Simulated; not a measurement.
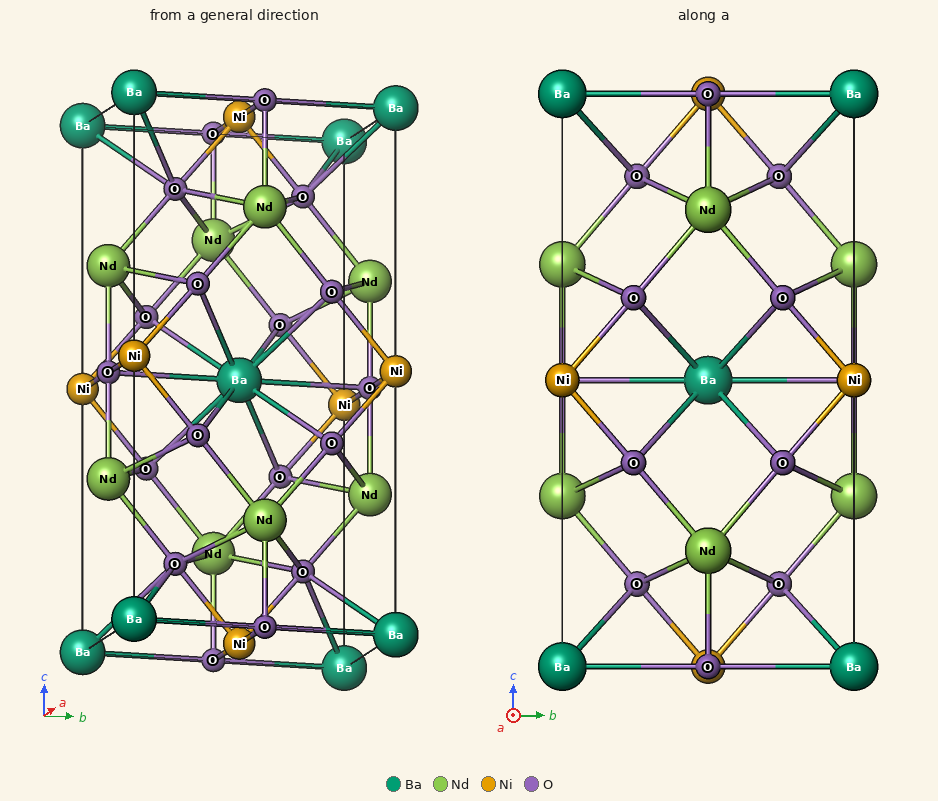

The crystal in a ball-and-stick representation, seen from a general direction and along the a axis. The wireframe shows the conventional unit cell.

Sticks mark Ba–O up to 3.65 Å, Nd–O up to 3.00 Å, Ni–O up to 2.47 Å (cut-off distances).

**Which compound is drawn?**

BaNd₂NiO₅. The cell holds 2 Ba, 4 Nd, 2 Ni, 10 O, counting shared atoms by their share.

**Lattice type?**

Body-centred orthorhombic.

**Name the space group.**

Immm (No. 71), with Ba on 2a, Nd on 4j, Ni on 2c, O on 8l and O on 2d.

**Give the coordination environment of Ba.**

Each Ba has ten O.

**What is the topology of the bonding, in broad terms?**

The bonds build a three-dimensional framework.

Provenance: a structure as deposited in the Crystallography Open Database, scaled to 103.9 % of the listed volume; not relaxed. It went into a calculation with the program.

At this level of theory the cell isn't at rest (stretched, at -6 GPa), so its distances can differ from those at equilibrium, the more so the softer the solid.

Time and hardware: the run behind this (9 atoms in its input) took 6.4 min of wall time on 2 threads (processor not recorded). The program was a development build.
